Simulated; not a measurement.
Structure data:

Space group Amm2 (No. 38). a = 5.360 Å, b = 7.580 Å, c = 7.580 Å, α = 90.00°, β = 90.00°, γ = 90.00°
```csv
atom,site,symmetry,x,y,z
Co,2a,mm2,0.0000,0.5000,0.9670
Co,2a,mm2,0.0000,0.0000,0.0000
Co,4e,m..,0.5000,0.2500,0.7500
Si,4c,.m.,0.2500,0.5000,0.7500
Si,4c,.m.,0.2500,0.5000,0.2500
Si,8f,1,0.7500,0.7500,0.0000
```

Q: Work out the structure from the coordinates.

A: The stoichiometry is CoSi2. The space group is Amm2 (No. 38); the lattice is base-centred orthorhombic. Atoms per cell: 24 (8 Co, 16 Si). The neighbours of Co are eight Si in a distorted cubic arrangement at 2.12 to 2.53 Å. Si is linked to four Co in a distorted tetrahedral arrangement at 2.12 to 2.53 Å. The bonds build a three-dimensional framework.

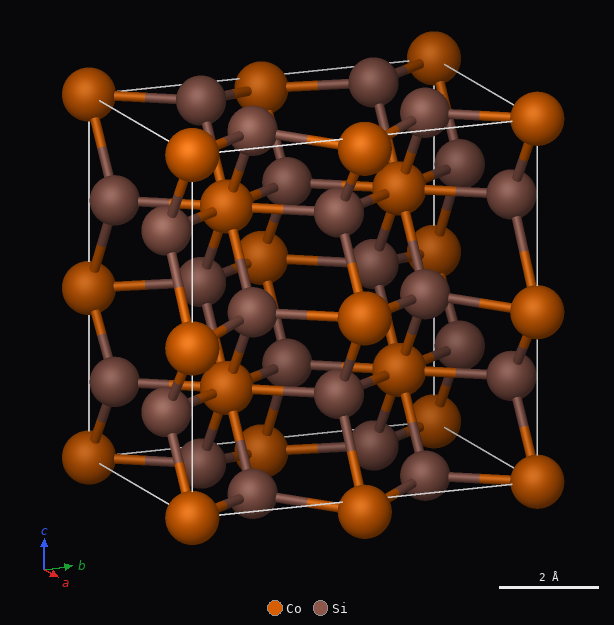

We look at a ball-and-stick model of the crystal slightly off an axis. The outline marks the conventional unit cell.

Starting structure: a structure as deposited in the Crystallography Open Database. The cell was then strained or its atoms displaced on purpose. It was the input of a calculation with the program.

At this level of theory the cell isn't at rest (force components up to 2.6 eV/Å), so its distances can differ from those at equilibrium, the more so the softer the solid.

The PBE single point behind this (12 atoms in its input) needed 2.3 min on one thread of AMD EPYC 7R43 (Zen 3), with a peak memory of 1.3 GiB. The command was `dft run input.yaml --threads 1 --pin off --max-ram 2560MiB --backend cpu --events-out ev --progress --plain --runs-dir out`. The host was shared, and the program was a development build.
